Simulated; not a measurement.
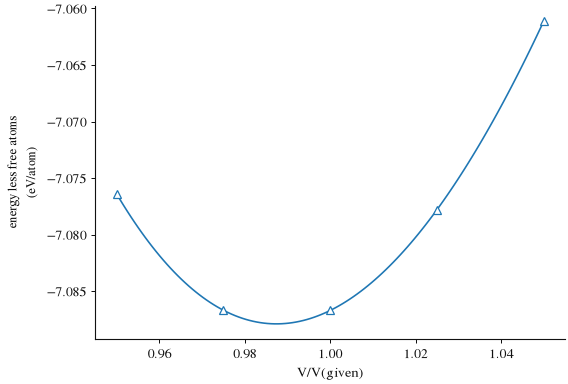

Plotted: energy less free atoms against V/V(given) for ZrS, space group Fm-3m (No. 225).

The given structure:
```
Zr S
1.0
     0.00000    2.62500    2.62500
     2.62500    0.00000    2.62500
     2.62500    2.62500    0.00000
Zr S
1 1
Direct
  0.00000 0.00000 0.00000
  0.50000 0.50000 0.50000
```

Method: periodic Kohn-Sham DFT of a crystal at fixed atoms, scaled to the stated factor times the given cell; pressure positive in compression, energy less spherical unpolarised free atoms. Level: PBE.

| setting | value |
| --- | --- |
| method | all-electron LAPW |
| relativity | scalar |
| k mesh | 9×9×9 |
| occupations | Fermi–Dirac |
| smearing width | 0.03 eV |
| basis error target | 0.5 (meV/atom) |
| nucleus | Gaussian |

V(given) is 18.09 Å³/atom.

From this curve and the settings, what does the calculation give for the pressure at the same points?

The pressure falls from 5.6 GPa at V/V(given) 0.950 to −7.2 GPa at 1.050, and changes sign near 0.988.

| V/V(given) | pressure (GPa) |
| --- | --- |
| 0.950 | 5.6 |
| 0.975 | 1.7 |
| 1.000 | −1.7 |
| 1.025 | −4.6 |
| 1.050 | −7.2 |

Run times: 5 timed runs behind this (inputs of 2 atoms) took 5.8 to 9.5 s of wall time each (median 5.9 s), on one thread (processor not recorded). The program was a development build.
